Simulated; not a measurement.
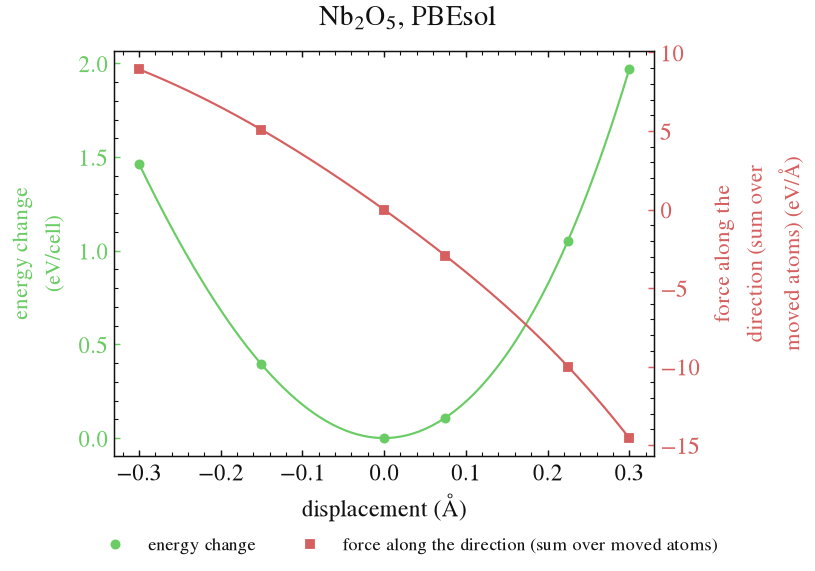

The picture above shows the energy change and force along the direction (sum over moved atoms) against displacement for Nb₂O₅, space group C2 (No. 5).

Structure:
```
CELL_PARAMETERS angstrom
2.98075 -2.54495 0.00800
2.98075 2.54495 0.00800
-2.68696 0.00000 5.07490
ATOMIC_POSITIONS crystal
Nb 0.76627 0.85137 0.70738
Nb 0.14863 0.23373 0.29262
O 0.72293 0.27707 0.50000
O 0.21809 0.63755 0.65087
O 0.11214 0.24251 0.95965
O 0.75749 0.88786 0.04035
O 0.36245 0.78191 0.34913
```

Computed with an electronic-structure code: all atoms of one element of a crystal moved along a line, all else fixed, by plane-wave density functional theory with PAW datasets, free energies less that of the undisturbed cell; scalar-relativistic. Level: PBEsol, no spin polarisation.

wave cutoff 420 eV; k mesh 8×8×6; occupations Gaussian; smearing width 0.05 eV; k shift (0, 0, 0) (mesh steps); start relaxed; moved element O; direction (−0.3375, 0.8893, 0.3087) (Cartesian unit vector).

### Is the starting structure at a minimum along this coordinate?

Yes: the energy rises on both sides of the starting structure, which is therefore a minimum along this path.

### Read off the course of the force along the direction (sum over moved atoms).

It falls from 8.9 eV/Å at displacement −0.300 Å to −14.6 eV/Å at 0.300 Å, and changes sign near 0.00 Å.

Cost: 6 of the runs behind this (PBEsol single point; inputs of 7 atoms) needed 21 to 42 s of wall time each (median 35 s), on 2 threads of Intel Xeon Platinum 8259CL (Skylake/Cascade Lake). Launch command: `dft run input.yaml --threads 2 --pin off --max-ram 5120MiB --backend cpu --events-out ev --progress --plain --runs-dir out`. The hosts were shared, and the program was a development build.
